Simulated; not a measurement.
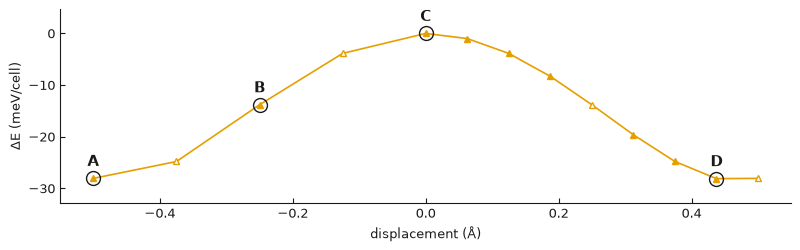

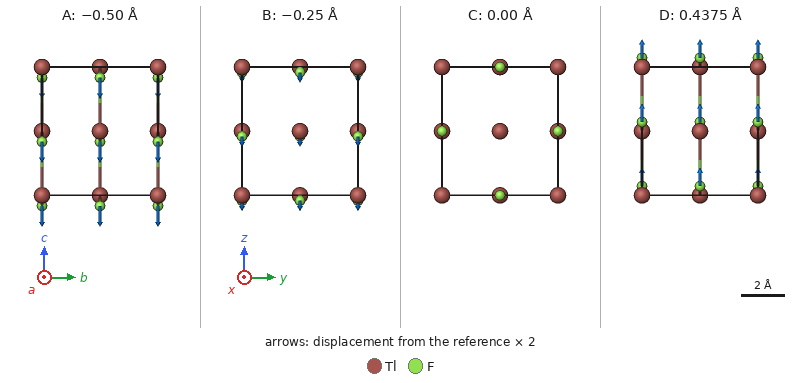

A crystal of TlF (Fmmm): the whole F sublattice is shifted rigidly, along Cartesian [0 0 1], all else fixed. The lettered frames are marked on the plot. Hollow markers are points alike by symmetry, not computed again. Style: ball-and-stick. Shown: the conventional cell (4 times the calculation's cell), along the a axis. Blue arrows: displacements from the reference. Lengths and directions refer to the drawn axes.

Theory: DFT PBEsol, scalar-relativistic, plane waves, PAW. (plane-wave cutoff 420 eV; k-point mesh 8 × 8 × 8; occupations gaussian; smearing width 0.05 eV; no spin polarisation). Energies (free energies at the smearing named) are counted from the cell as listed in its source, which wasn't relaxed.

Read off the main features of the energy profile.

Of the computed points the lowest is at the displacement 0.4375 Å, −28.1 meV/cell. A local maximum lies at 0.00 Å (0.0 meV/cell). The end points stand at −28.0 meV/cell (−0.50 Å) and −28.0 meV/cell (0.50 Å). The curve is a double well: the distortion gains at least 28.1 meV/cell. The distortion takes the space group from Fmmm to Fmm2.

The computed points:

```csv
displacement (Å),ΔE (meV/cell)
−0.5000,−28.0
−0.3750,−24.8
−0.2500,−13.8
−0.1250,−3.9
0.0000,0.0
0.0625,−1.0
0.1250,−3.9
0.1875,−8.3
0.2500,−13.8
0.3125,−19.6
0.3750,−24.8
0.4375,−28.1
0.5000,−28.0
```

Points that are alike by symmetry were computed once.

Time and hardware: 9 of the runs behind this (PBEsol single point; inputs of 2 atoms) took 1.9 to 4.6 s of wall time each (median 3.7 s), on one thread (processor not recorded). Launch command: `dft run input.yaml --threads 1 --pin off --max-ram 1228MiB --backend cpu --events-out ev --progress --plain --runs-dir out`. The program was a development build.
